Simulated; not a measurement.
Single-point calculation, with input and output: ZrO2

- system: ZrO2 (6 atoms in the cell)
- method: DFT, PBE, plane waves, PAW, no spin polarisation

The structure derives from an entry of the Crystallography Open Database. Some settings of this run were made unusual or wrong on purpose. Figures and captions count atoms from 1; the log counts them from 0 in places.

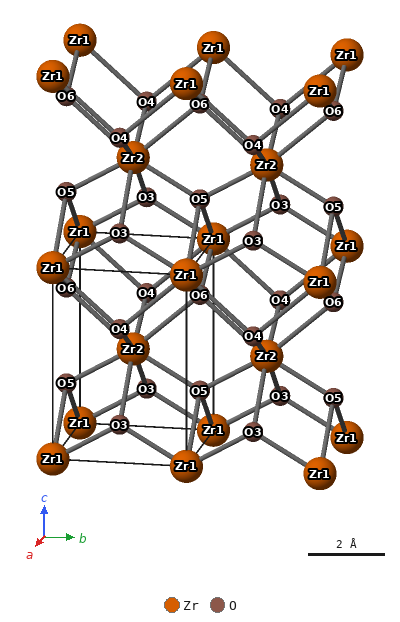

**Figure 1.** The input geometry (ball-and-stick view of the cell of the calculation, repeated 1 × 2 × 2, seen slightly off an axis; atoms are numbered from 1 in the order of the input).

Input file:
```yaml
crystal:
  lattice:
    - [3.6210708603, 0.0, 0.0]
    - [0.0, 3.6210708603, 0.0]
    - [0.0, 0.0, 5.2824584807]
  atoms:
    - { symbol: Zr, position: [0.0, 0.0, 0.0] }
    - { symbol: Zr, position: [0.5, 0.5, 0.5] }
    - { symbol: O, position: [0.0, 0.5, 0.198467306] }
    - { symbol: O, position: [0.0, 0.5, 0.698467306] }
    - { symbol: O, position: [0.5, 0.0, 0.301532694] }
    - { symbol: O, position: [0.5, 0.0, 0.801532694] }
basis:
  ecutwfc: 420
kpoints:
  mp_grid: { grid: [1, 1, 1] }
hamiltonian:
  xc: pbe
scf:
  occupations: { method: gaussian, width: 0.05 }
  max_iter: 80
output:
  forces: true
  eigenvalues: true
  stress: true
```

Run on 2 threads of Intel Xeon (Sapphire Rapids), 32 GiB of memory available, shared host.

Launched with:
```bash
dft run input.yaml --threads 2 --pin off --max-ram 5120MiB --backend cpu --events-out ev --progress --plain --runs-dir out
```

The program's output:
```
Engine: dft, x86_64-unknown-linux-gnu
Pseudopotentials: kind: paw
Pseudopotential: Zr, paw, valence charge 12, recommended cutoff 420 eV (normal), Zr.paw
Pseudopotential: O, paw, valence charge 6, recommended cutoff 420 eV (normal), O.paw
Functional definition: PBE
  parameter kappa = 0.804
  parameter beta = 0.06672455060314922
  exchange = pbe_x(kappa = kappa, mu = beta*pi^2/3)
  correlation = pbe_c(beta = beta)
Crystal: 6 atoms, lattice volume = 69.264 Å³
Basis set: ecut = 420 eV, 1345 PW (Γ), exchange–correlation on 50×50×72 points (8 copies of the dense FFT grid, shifted against one another)
Bands: 30, of which v1, the nominal top of the filled ones, is band 24 counted from 1 (23 counted from 0)
Symmetry: 16 space group operations
Space group: P42/nmc (ITA 137), of the structure as read, at distance tolerance 4.1e-5 Å
k-points: 1
Non-local potential: Zr, projectors of the file, l = 0: 3, l = 1: 2, l = 2: 2, l = 3: 2
Non-local potential: O, projectors of the file, l = 0: 2, l = 1: 2, l = 2: 1
PAW form: soft (Blöchl's): semilocal exchange-correlation on the pseudo side does not see the compensation charge
PAW one-centre angular grid: Zr, 590 points (default); XC on 64 Gauss nodes
PAW one-centre angular grid: O, 110 points (default); XC on 64 Gauss nodes
Initial density: superposition of atomic densities (neutral atoms: chi_scale 0, normalization atom), corrected by the library's trained network
Initial wavefunctions: pseudopotential atomic-orbital guess
Functional: x = pbe(κ = 0.804, μ = 0.2195149727645171), c = pbe(β = 0.06672455060314922)
SCF iter   1: F=—  HF=-10647.832558 eV  |F-HF|=—  |Δ(HF+E_count)|=         —  Δρ=3.38e-2  dr2=3.13e-1  ethr=1.77e-3  ⟨swp⟩=5.0  Hψ=123  notcnv=0
preconditioner: auto → Resta (q_TF=auto, 2.567 Å⁻¹)  ε∞=4.3  [insulator: Δε(μ)=4.070 eV  Ē_g=16.411 eV  σ=0.050 eV  W_gap=1.00  n_scr=20 (ndim 8)  ℏωp=29.6 eV  f_vac=0.020  D(μ)=0.00/eV (n_scr^D=0)  ε∞_Penn≈4.3]
SCF iter   2: F=—  HF=-10647.772340 eV  |F-HF|=—  |Δ(HF+E_count)|=   6.02e-2  Δρ=1.76e-2  dr2=8.91e-2  ethr=6.51e-4  ⟨swp⟩=2.0  Hψ=50  notcnv=0  defer=2
SCF iter   3: F=—  HF=-10647.769942 eV  |F-HF|=—  |Δ(HF+E_count)|=   2.40e-3  Δρ=6.35e-3  dr2=2.64e-2  ethr=1.86e-4  ⟨swp⟩=3.0  Hψ=55  notcnv=0
automatic band count: iteration 3 solves 28 bands in place of 30: the levels show a gap, and the empty bands left out lie too high to hold charge; the band table lists the bands solved (type scf.n_extra_bands for more)
SCF iter   4: F=—  HF=-10647.766823 eV  |F-HF|=—  |Δ(HF+E_count)|=   3.12e-3  Δρ=1.53e-3  dr2=1.39e-3  ethr=5.51e-5  ⟨swp⟩=2.0  Hψ=48  notcnv=0
SCF iter   5: F=—  HF=-10647.768348 eV  |F-HF|=—  |Δ(HF+E_count)|=   1.53e-3  Δρ=2.24e-4  dr2=3.42e-5  ethr=2.89e-6  ⟨swp⟩=2.0  Hψ=46  notcnv=0
SCF iter   6: F=—  HF=-10647.768252 eV  |F-HF|=—  |Δ(HF+E_count)|=   9.64e-5  Δρ=5.59e-5  dr2=1.75e-6  ethr=7.13e-8  ⟨swp⟩=2.0  Hψ=50  notcnv=0
SCF iter   7: F=-10647.768256 eV  HF=-10647.768256 eV  |F-HF|=1.95e-7  |Δ(HF+E_count)|=   4.25e-6  Δρ=1.13e-5  dr2=6.13e-8  ethr=2.08e-10  ⟨swp⟩=3.0  Hψ=121  notcnv=0
SCF 1 converged in 7 iterations: F = -10647.768256 eV  dr2 = 6.13e-8
  greatest PAW one-centre occupation: 0.995 electrons in one spin orbital (limit 2), on the Zr atom at site 0 (counted from 0), in its partial waves of l = 0
SCF converged after 7 iterations
Free energy (F): -10647.768256 eV
Harris-Foulkes:  -10647.768256 eV  (|F-HF|=1.95e-7)
Internal energy: -10647.768256 eV  (E = F + TS)
E sigma→0 (E₀):  -10647.768256 eV
Fermi energy:    12.937011 eV
--- Per-component energies (eV) ---
  E_band       = -151.980040
  E_kinetic    = 1374.462416
  E_local      = -2398.326087  (includes V_loc(G=0)·N_el)
  E_nonlocal   = 344.222963
  E_hartree    = 796.217221
  E_xc         = -622.481597
  E_vxc        = -763.723015  (∫ρ·V_xc dr)
  E_paw        = -6538.871910  (= ΣΔE_a)
  E_vpaw       = -301.059191  (= ΣTr[D̂ρ^β])
  E_aug_tail   = 0.010211  (compensation charges beyond the density's cutoff)
  E_ewald      = -3603.001473
  E_smearing   = -0.000000  (= −TS)
  E_closure    = 0.000000  (closes the sum)
  Σ components = -10647.768256   (vs F -10647.768256, Δ=0.00e0)
--- Forces (eV/Å), atoms counted from 1 ---
  atom   1  Zr    -0.00000000    -0.00000000     0.00000000
  atom   2  Zr    -0.00000000    -0.00000000     0.00000000
  atom   3  O     -0.00000000     0.00000000    -1.41324877
  atom   4  O     -0.00000000     0.00000000    -1.41324877
  atom   5  O     -0.00000000     0.00000000     1.41324877
  atom   6  O     -0.00000000     0.00000000     1.41324877
  max |Σ_I F_I| component: 6.82e-24 eV/Å
--- Stress (GPa, compression-positive) ---
      -12.583116       0.000000       0.000000
        0.000000     -12.583116       0.000000
        0.000000       0.000000      -1.095148
  P = ⅓ Tr σ = -8.7538 GPa (-87.538 kbar)
--- Band table (eV) ---
  k-point 0: bands = ["-36.5799", "-36.5347", "-14.9334", "-14.6576", "-14.6576", "-14.5288", "-14.5288", "-14.3473", "-6.4476", "-5.2409", "-4.6999", "-4.3646", "6.1335", "6.3640", "6.6576", "6.6576", "8.6617", "8.6617", "9.7022", "9.7022", "10.2013", "10.7412", "11.0240", "11.0240", "14.8496", "15.5193", "15.9575", "16.1665"]
```

Outcome:

```tsv
quantity	value
outcome	converged
space group (tolerance 0.01 Å)	P4₂/nmc (137)
electrons treated	48
free energy	−10647.7683 eV
Fermi energy	12.937 eV
gap on the k-point mesh	3.83 eV
pressure	−8.75 GPa
largest force (length of the vector)	1.413 eV/Å
peak memory	0.34 GiB
```

Diagnosis:

The input was spoiled on purpose: one k-point for a small cell (`kpoints.mp_grid.grid`). One point cannot sample the zone of a small cell. The run converged all the same; its numbers are those of the faulty input and shouldn't be used.

Timing: the run behind this (6 atoms in its input) took 0.31 s of wall time on 2 threads of Intel Xeon Platinum 8488C (Sapphire Rapids). The machine was shared, so the time is rough. The program was a development build.
